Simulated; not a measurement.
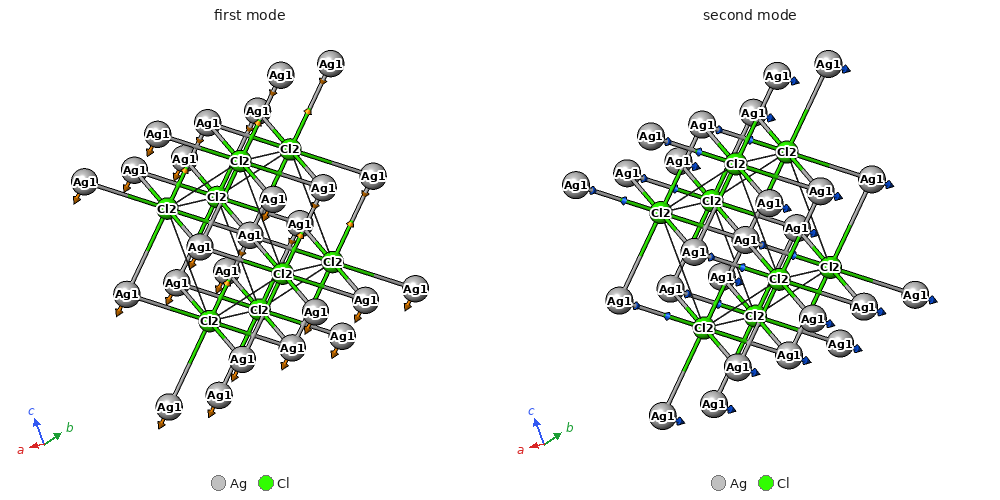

The system is AgCl (Fm-3m, No. 225; 2 atoms in the cell); the picture shows the reference structure; its two panels give the patterns of the first and the second mode as arrows. The energy is mapped over two normal modes frozen in (zone-centre modes of the 2-atom cell of this scan). Coordinates scanned: (1) amplitude of mode 4 (92 cm⁻¹), largest displacement; (2) amplitude of mode 5 (92 cm⁻¹), largest displacement. Nothing is relaxed (the cell and all other modes fixed). The grid has 11 × 11 points; 21 points were computed and 100 follow by symmetry. Points are written as (first, second). All energies are given in eV per cell relative to the lowest grid point. Computed with an electronic-structure code, DFT PBE, scalar-relativistic, plane waves, PAW. Settings: cutoff 420 eV, k-mesh 8×8×8, gaussian smearing 0.05 eV, no spin polarisation.

Its coordinates:

```
CELL_PARAMETERS angstrom
0.00000 2.80602 2.80602
2.80602 0.00000 2.80602
2.80602 2.80602 0.00000
ATOMIC_POSITIONS crystal
Ag 0.50000 0.50000 0.50000
Cl 0.00000 0.00000 0.00000
```

Range: amplitude of mode 4 (92 cm⁻¹), largest displacement from −0.639 to 0.639 Å; amplitude of mode 5 (92 cm⁻¹), largest displacement from −0.639 to 0.639 Å.

> What landscape does the calculation give?

The lowest grid point is at (0.000 Å, 0.000 Å). It is the only kind of minimum in the scanned range. The highest grid point, (−0.639 Å, 0.000 Å), lies 1.71 eV above the lowest. The gap on the k-mesh is 0.9 eV at the lowest point and runs from 0.9 to 2.5 eV over the map.

```csv
"second ↓, first →",−0.639,−0.511,−0.383,−0.256,−0.128,0.000,0.128,0.256,0.383,0.511,0.639
0.639,1.07,1.02,1.20,1.45,1.64,1.71,1.64,1.45,1.20,1.02,1.07
0.511,1.02,0.63,0.55,0.60,0.67,0.69,0.67,0.60,0.55,0.63,1.02
0.383,1.20,0.55,0.31,0.25,0.24,0.25,0.24,0.25,0.31,0.55,1.20
0.256,1.45,0.60,0.25,0.12,0.08,0.07,0.08,0.12,0.25,0.60,1.45
0.128,1.64,0.67,0.24,0.08,0.03,0.01,0.03,0.08,0.24,0.67,1.64
0.000,1.71,0.69,0.25,0.07,0.01,0.00,0.01,0.07,0.25,0.69,1.71
−0.128,1.64,0.67,0.24,0.08,0.03,0.01,0.03,0.08,0.24,0.67,1.64
−0.256,1.45,0.60,0.25,0.12,0.08,0.07,0.08,0.12,0.25,0.60,1.45
−0.383,1.20,0.55,0.31,0.25,0.24,0.25,0.24,0.25,0.31,0.55,1.20
−0.511,1.02,0.63,0.55,0.60,0.67,0.69,0.67,0.60,0.55,0.63,1.02
−0.639,1.07,1.02,1.20,1.45,1.64,1.71,1.64,1.45,1.20,1.02,1.07
```

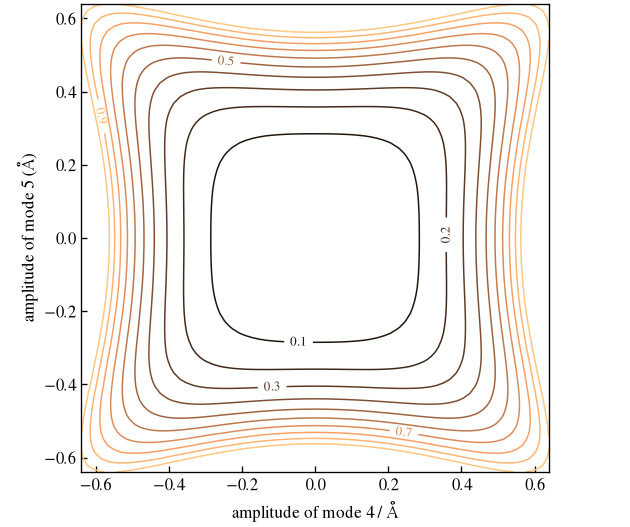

Drawn: contour lines labelled in eV (none above 1). Between grid points the surface is interpolated.

Time for the 21 points that were run: 2.5 min on 1 thread of Arm Neoverse V1, on a shared host.
